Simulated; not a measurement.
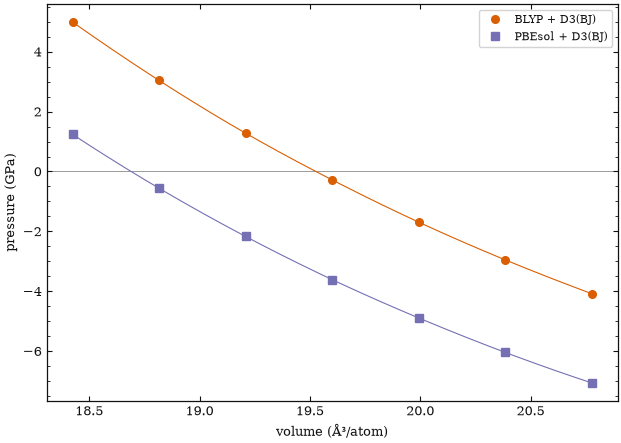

Plotted: pressure against volume, with one curve for each functional, for ZnS (space group P6_3mc).

Method: plane-wave DFT, no spin polarisation; energies at scaled volumes of the given cell, shape and fractions fixed, counted from the fit's minimum, third-order Birch-Murnaghan fit. All runs: no spin polarisation.

```csv
setting,value
k mesh,8×8×2
occupations,Fermi–Dirac
smearing width,0.05 eV
potentials,built-in PAW
wave cutoff,420 eV
density cutoff,1680 eV
```

> Order the curves by fitted equilibrium volume, smallest first.

PBEsol + D3(BJ) 18.689, BLYP + D3(BJ) 19.526 Å³/atom.

> Order the curves by fitted bulk modulus, smallest first.

BLYP + D3(BJ) 75.5, PBEsol + D3(BJ) 84.3 GPa.

Keep in mind: the functional was run on potentials made for another functional (BLYP + D3(BJ)); the atomic fractions, and in a volume scan the shape, are frozen while scaling, which makes layered, chain and framework solids too stiff.

The computed values:

BLYP + D3(BJ):
```csv
volume (Å³/atom),pressure (GPa)
18.42,4.99
18.82,3.04
19.21,1.28
19.60,-0.28
19.99,-1.69
20.38,-2.95
20.78,-4.08
```

PBEsol + D3(BJ):
```csv
volume (Å³/atom),pressure (GPa)
18.42,1.24
18.82,-0.56
19.21,-2.17
19.60,-3.61
19.99,-4.89
20.38,-6.04
20.78,-7.06
```

Wall times with 12 atoms in the input: BLYP+D3(BJ) single point (7 runs), 35 to 42 s each; PBEsol+D3(BJ) single point (7 runs), 46 to 72 s each; BLYP+D3(BJ) equation of state, 4.4 min; PBEsol+D3(BJ) equation of state, 6.7 min. They ran on 2 threads of AMD EPYC (Zen 3). Each time covers all that its run computed. The hosts were shared, so the times are rough. The program was a development build.
